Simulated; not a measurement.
TiO2: band-structure calculation

The run: band-structure calculation of TiO2 (P4₂/mnm, 6 atoms in the cell). Method and program: DFT PBE, scalar-relativistic, plane waves, PAW, no spin polarisation.

The structure comes from a database or a generator, so it may or may not be a known phase.

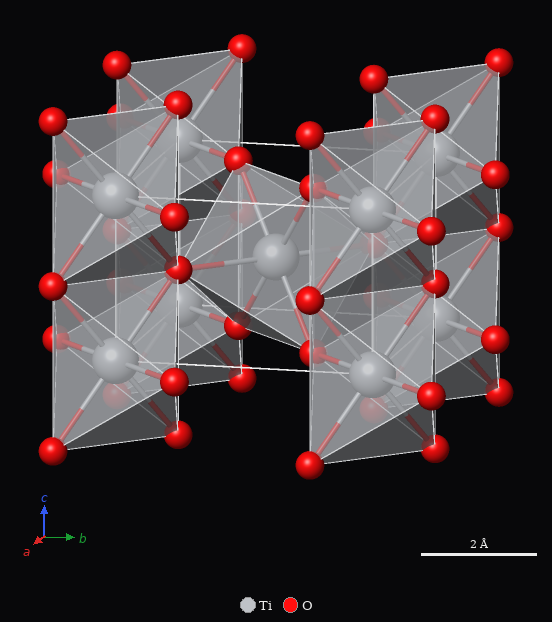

**Figure 1.** The structure (polyhedral view of the cell of the calculation, seen slightly off an axis; polyhedra are completed across the faces of the cell). An atom can appear more than once, as a periodic image.

### The input
```yaml
crystal:
  lattice:
    - [4.6430305498, 0.0, 0.0]
    - [0.0, 4.6430305498, 0.0]
    - [0.0, 0.0, 2.9640697016]
  atoms:
    - { symbol: Ti, position: [0.0, 0.0, 0.0] }
    - { symbol: Ti, position: [0.5, 0.5, 0.5] }
    - { symbol: O, position: [0.3050959785, 0.3050959785, 0.0] }
    - { symbol: O, position: [0.1949040215, 0.8050959785, 0.5] }
    - { symbol: O, position: [0.6949040215, 0.6949040215, 0.0] }
    - { symbol: O, position: [0.8050959785, 0.1949040215, 0.5] }
basis:
  ecutwfc: 420
kpoints:
  mp_grid: { grid: [6, 6, 10] }
  band_path:
    path:
      - [[0.0, 0.0, 0.0], [0.0, 0.5, 0.0], [0.5, 0.5, 0.0], [0.0, 0.0, 0.0], [0.0, 0.0, 0.5], [0.0, 0.5, 0.5], [0.5, 0.5, 0.5], [0.0, 0.0, 0.5]]
      - [[0.0, 0.5, 0.0], [0.0, 0.5, 0.5]]
      - [[0.5, 0.5, 0.0], [0.5, 0.5, 0.5]]
    npoints: 14
hamiltonian:
  xc: pbe
scf:
  occupations: { method: gaussian, width: 0.02 }
  n_extra_bands: 15
output:
  forces: true
  stress: true
  eigenvalues: true
  populations: true
  dos: { projected: true, de: 0.02, nscf_kmesh: { grid: [9, 9, 15] } }
  bader: true
  write_density: true
  write_potential: true
  elf: true
  volumetric_format: npy
```

Run on 1 thread of Intel Xeon (Sapphire Rapids), 128 GiB of memory available, shared host.

Run as:
```bash
dft run input.yaml --threads 1 --pin off --max-ram 2560MiB --backend cpu --events-out ev --progress --plain --runs-dir out
```

### Output
```
scf.n_extra_bands = 15 over 24 filled bands (N_el = 48.0): the run solves 39 bands
Engine: dft, x86_64-unknown-linux-gnu
Pseudopotentials: kind: paw
Pseudopotential: Ti, paw, valence charge 12, recommended cutoff 420 eV (normal), Ti.paw
Pseudopotential: O, paw, valence charge 6, recommended cutoff 420 eV (normal), O.paw
Functional definition: PBE
  parameter kappa = 0.804
  parameter beta = 0.06672455060314922
  exchange = pbe_x(kappa = kappa, mu = beta*pi^2/3)
  correlation = pbe_c(beta = beta)
Crystal: 6 atoms, lattice volume = 63.899 Å³
Basis set: ecut = 420 eV, 1241 PW (Γ), exchange–correlation on 64×64×40 points (8 copies of the dense FFT grid, shifted against one another)
Bands: 39, of which v1, the nominal top of the filled ones, is band 24 counted from 1 (23 counted from 0)
Symmetry: 16 space group operations
Space group: P42/mnm (ITA 136), of the structure as read, at distance tolerance 4.0e-5 Å
k-points: 60 of 360
Non-local potential: Ti, projectors of the file, l = 0: 3, l = 1: 2, l = 2: 3, l = 3: 1
Non-local potential: O, projectors of the file, l = 0: 2, l = 1: 2, l = 2: 1
PAW form: soft (Blöchl's): semilocal exchange-correlation on the pseudo side does not see the compensation charge
PAW one-centre angular grid: Ti, 590 points (default); XC on 64 Gauss nodes
PAW one-centre angular grid: O, 110 points (default); XC on 64 Gauss nodes
Initial density: superposition of atomic densities (neutral atoms: chi_scale 0, normalization atom), corrected by the library's trained network
Initial wavefunctions: pseudopotential atomic-orbital guess
Functional: x = pbe(κ = 0.804, μ = 0.2195149727645171), c = pbe(β = 0.06672455060314922)
SCF iter   1: F=—  HF=-7277.304056 eV  |F-HF|=—  |Δ(HF+E_count)|=         —  Δρ=2.28e-3  dr2=2.17e-3  ethr=1.77e-3  ⟨swp⟩=6.0  Hψ=9555  notcnv=0  defer=107
preconditioner: auto → Resta (q_TF=auto, 2.601 Å⁻¹)  ε∞=4.8  [insulator: Δε(μ)=1.835 eV  Ē_g=13.459 eV  σ=0.020 eV  W_gap=1.00  n_scr=18 (ndim 8)  ℏωp=26.3 eV  f_vac=0.021  D(μ)=0.00/eV (n_scr^D=0)  ε∞_Penn≈4.8]
SCF iter   2: F=—  HF=-7277.304814 eV  |F-HF|=—  |Δ(HF+E_count)|=   7.58e-4  Δρ=1.50e-3  dr2=8.88e-4  ethr=4.53e-6  ⟨swp⟩=2.9  Hψ=4027  notcnv=0  defer=512
SCF iter   3: F=—  HF=-7277.304940 eV  |F-HF|=—  |Δ(HF+E_count)|=   1.26e-4  Δρ=7.03e-4  dr2=1.51e-4  ethr=1.85e-6  ⟨swp⟩=2.0  Hψ=2931  notcnv=0  defer=512
SCF iter   4: F=—  HF=-7277.305143 eV  |F-HF|=—  |Δ(HF+E_count)|=   2.03e-4  Δρ=2.07e-4  dr2=1.71e-5  ethr=3.14e-7  ⟨swp⟩=2.5  Hψ=3077  notcnv=0  defer=512
SCF iter   5: F=—  HF=-7277.305192 eV  |F-HF|=—  |Δ(HF+E_count)|=   4.90e-5  Δρ=3.78e-5  dr2=7.14e-7  ethr=3.55e-8  ⟨swp⟩=2.0  Hψ=2562  notcnv=0  defer=512
SCF iter   6: F=-7277.305192 eV  HF=-7277.305192 eV  |F-HF|=4.04e-8  |Δ(HF+E_count)|=   4.56e-7  Δρ=8.34e-6  dr2=4.70e-8  ethr=2.08e-10  ⟨swp⟩=12.8  Hψ=15185  notcnv=0
SCF 1 converged in 6 iterations: F = -7277.305192 eV  dr2 = 4.70e-8
  greatest PAW one-centre occupation: 0.999 electrons in one spin orbital (limit 2), on the Ti atom at site 0 (counted from 0), in its partial waves of l = 0
NSCF: frozen V_eff on 129 k-points
NSCF: frozen V_eff on 120 k-points
SCF converged after 6 iterations
Free energy (F): -7277.305192 eV
Harris-Foulkes:  -7277.305192 eV  (|F-HF|=4.04e-8)
Internal energy: -7277.305192 eV  (E = F + TS)
E sigma→0 (E₀):  -7277.305192 eV
Fermi energy:    9.692279 eV
--- Per-component energies (eV) ---
  E_band       = -406.834820
  E_kinetic    = 1244.036065
  E_local      = -3130.118318  (includes V_loc(G=0)·N_el)
  E_nonlocal   = 196.259878
  E_hartree    = 1190.565224
  E_xc         = -492.100285
  E_vxc        = -623.172665  (∫ρ·V_xc dr)
  E_paw        = -2721.452350  (= ΣΔE_a)
  E_vpaw       = -474.978494  (= ΣTr[D̂ρ^β])
  E_aug_tail   = 0.010243  (compensation charges beyond the density's cutoff)
  E_ewald      = -3564.505650
  E_smearing   = -0.000000  (= −TS)
  E_closure    = 0.000000  (closes the sum)
  Σ components = -7277.305192   (vs F -7277.305192, Δ=0.00e0)
--- Forces (eV/Å), atoms counted from 1 ---
  atom   1  Ti     0.00000000    -0.00000000     0.00000000
  atom   2  Ti    -0.00000000     0.00000000    -0.00000000
  atom   3  O      0.00268525     0.00268525    -0.00000000
  atom   4  O     -0.00268525     0.00268525     0.00000000
  atom   5  O     -0.00268525    -0.00268525     0.00000000
  atom   6  O      0.00268525    -0.00268525    -0.00000000
  max |Σ_I F_I| component: 1.73e-18 eV/Å
--- Stress (GPa, compression-positive) ---
        0.019161       0.000000       0.000000
        0.000000       0.019161       0.000000
        0.000000       0.000000      -0.021923
  P = ⅓ Tr σ = 0.0055 GPa (0.055 kbar)
--- Band table (eV; the first three rows and the last of 60) ---
  k-point 0: bands = ["-48.1372", "-48.1224", "-24.4349", "-24.4349", "-24.2837", "-24.2837", "-24.2424", "-24.2119", "-9.3133", "-8.1832", "-7.4959", "-7.4959", "3.1230", "3.5581", "4.0271", "5.0573", "5.0573", "6.2589", "6.2589", "6.8793", "8.1010", "8.3354", "8.3354", "8.7632", "10.6214", "10.9054", "11.1738", "11.2503", "11.2503", "13.0030", "13.2418", "15.2581", "15.2581", "16.1443", "16.5219", "20.3561", "20.3561", "23.0925", "24.3408"]
  k-point 1: bands = ["-48.1331", "-48.1190", "-24.4242", "-24.4242", "-24.2842", "-24.2817", "-24.2817", "-24.2558", "-9.2114", "-8.1249", "-7.5429", "-7.5429", "3.2677", "3.6676", "4.1406", "4.9306", "4.9306", "6.4748", "6.4748", "6.5731", "7.6817", "8.1385", "8.1385", "8.7257", "10.8698", "11.0028", "11.1017", "11.3747", "11.3747", "13.1563", "13.1621", "15.1035", "15.1035", "15.9963", "16.8409", "20.7609", "20.7609", "23.1181", "24.2346"]
  k-point 2: bands = ["-48.1223", "-48.1103", "-24.3955", "-24.3955", "-24.3922", "-24.3692", "-24.2770", "-24.2770", "-8.9329", "-7.9812", "-7.6658", "-7.6658", "3.6623", "3.9565", "4.4757", "4.7785", "4.7785", "5.8895", "6.8141", "6.8601", "6.8601", "7.6354", "7.6354", "8.5445", "10.9803", "11.1897", "11.3362", "11.6768", "11.6768", "12.9302", "13.5087", "14.8289", "14.8289", "15.5710", "17.6775", "21.7328", "21.7328", "23.2062", "23.8091"]
  k-point 59: bands = ["-48.0905", "-48.0905", "-24.6602", "-24.6602", "-24.3006", "-24.3006", "-24.2867", "-24.2867", "-8.0698", "-8.0698", "-7.7858", "-7.7858", "4.2022", "4.2022", "4.3039", "4.3039", "5.3283", "5.3283", "6.0570", "6.0570", "7.5540", "7.5540", "8.0969", "8.0969", "11.3186", "11.3186", "11.9313", "11.9313", "11.9667", "11.9667", "14.5039", "14.5039", "14.6768", "14.6768", "20.4133", "20.4133", "22.7263", "22.7263", "23.3721"]
--- Löwdin populations: 6 sites ---
  site symbol       q [e]
     0     Ti     10.6236
     1     Ti     10.6236
     2      O      6.6484
     3      O      6.6484
     4      O      6.6484
     5      O      6.6484
  spilling = 0.003315 (of n_electrons = 48.000000)
--- Bader charges: 6 sites ---
  site symbol  charge [e]  shift [e]
     0     Ti      2.2808     0.0034
     1     Ti      2.2808     0.0034
     2      O     -1.1404     0.0017
     3      O     -1.1404     0.0017
     4      O     -1.1404     0.0017
     5      O     -1.1404     0.0017
  estimated error of the sums over rays = 4.0e-4 e
```

### File bader_charges.tsv
```
# site	symbol	x_ang	y_ang	z_ang	partial_charge_e	electrons	volume_ang3	relative_density_drop	shared_charge_e	partial_wave_shift_e
# quadrature_error_electrons = 4.0e-4
0	Ti	0.0000	0.0000	0.0000	2.28081	19.71919	7.12	-	2.28081	0.00342
1	Ti	2.3215	2.3215	1.4820	2.28081	19.71919	7.12	-	2.28081	0.00342
2	O	1.4166	1.4166	0.0000	-1.14041	9.14041	12.42	-	-1.14041	0.00171
3	O	0.9049	3.7381	1.4820	-1.14041	9.14041	12.42	-	-1.14041	0.00171
4	O	3.2265	3.2265	0.0000	-1.14039	9.14039	12.42	-	-1.14039	0.00171
5	O	3.7381	0.9049	1.4820	-1.14040	9.14040	12.42	-	-1.14040	0.00171
```

### File populations.tsv
```
# site	symbol	l	j	q
# orbitals = lowdin
# n_electrons = 48.000000
# spilling = 0.003315
0	Ti	0_3S	-	1.930618
0	Ti	0_4S	-	0.442919
0	Ti	1_3P	-	5.988560
0	Ti	2_3D	-	2.261488
1	Ti	0_3S	-	1.930618
1	Ti	0_4S	-	0.442919
1	Ti	1_3P	-	5.988560
1	Ti	2_3D	-	2.261488
2	O	0_2S	-	1.761335
2	O	1_2P	-	4.887095
3	O	0_2S	-	1.761335
3	O	1_2P	-	4.887095
4	O	0_2S	-	1.761335
4	O	1_2P	-	4.887095
5	O	0_2S	-	1.761335
5	O	1_2P	-	4.887095
```

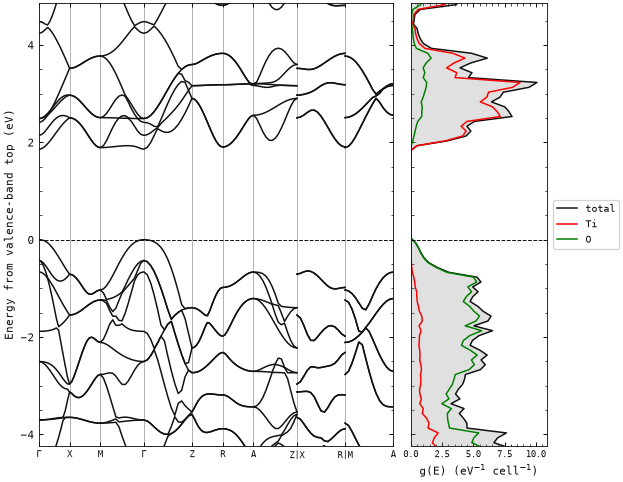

**Figure 2.** Band structure along Γ–X–M–Γ–Z–R–A–Z|X–R|M–A and density of states (projected on Löwdin-orthogonalised atomic shells), with energies from the valence-band top. There is a gap of 1.86 eV on this path, direct, at Γ.

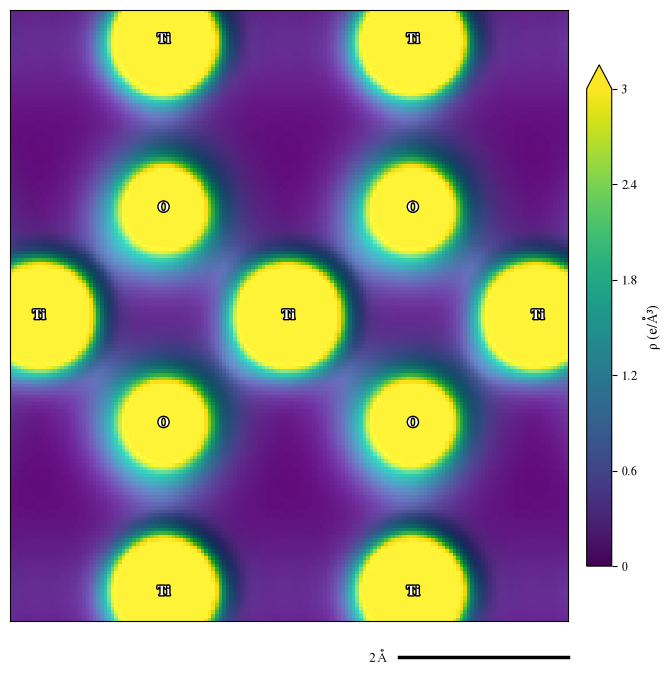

**Figure 3.** Valence pseudo-density on the (110) plane of the conventional cell. The section cuts through Ti and O sites. Ti–O (1.96 Å): ρ is about 0.71 e/Å³ halfway. Ti–O (2.00 Å): the density is about 0.62 e/Å³ at the midpoint. Away from the nuclei the density in this plane falls to 0.06 e/Å³ at its lowest. In a PAW calculation such maps are meaningful between the atoms, not at the nuclei.

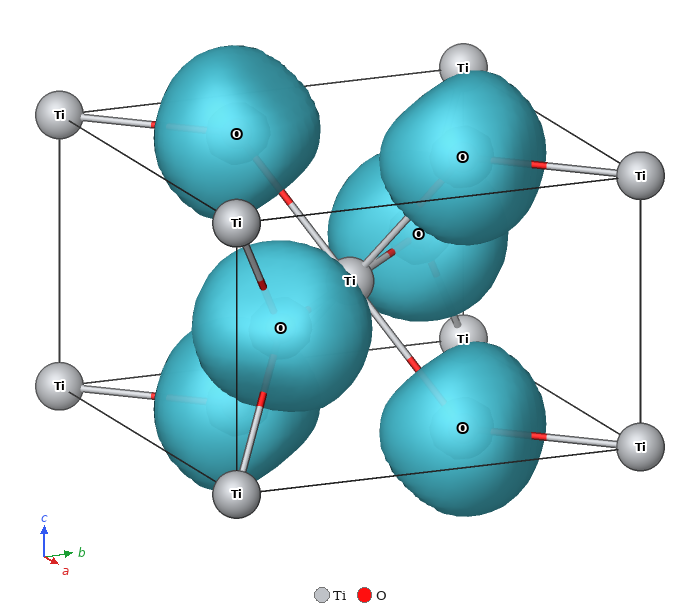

**Figure 4.** Isosurface of the ELF at 0.65 (cyan), seen at an oblique angle. Core shells and regions of very low density are left out. Sticks mark near contacts. The outline is the cell set on symmetry axes. Along the contacts the grid gives the following. Ti–O (1.96 Å): the ELF is about 0.20 at the midpoint. Ti–O (2.00 Å): the ELF is about 0.20 at the midpoint.

### Summary

- outcome: converged
- space group (tolerance 0.01 Å): P4₂/mnm (136)
- electrons treated: 48
- free energy: −7277.3052 eV
- Fermi energy: 9.692 eV
- gap on the k-point mesh: 1.86 eV
- gap on the band path: 1.86 eV
- pressure: 0.01 GPa
- largest force (length of the vector): 0.004 eV/Å
- wall time: 67 s
- peak memory: 0.52 GiB
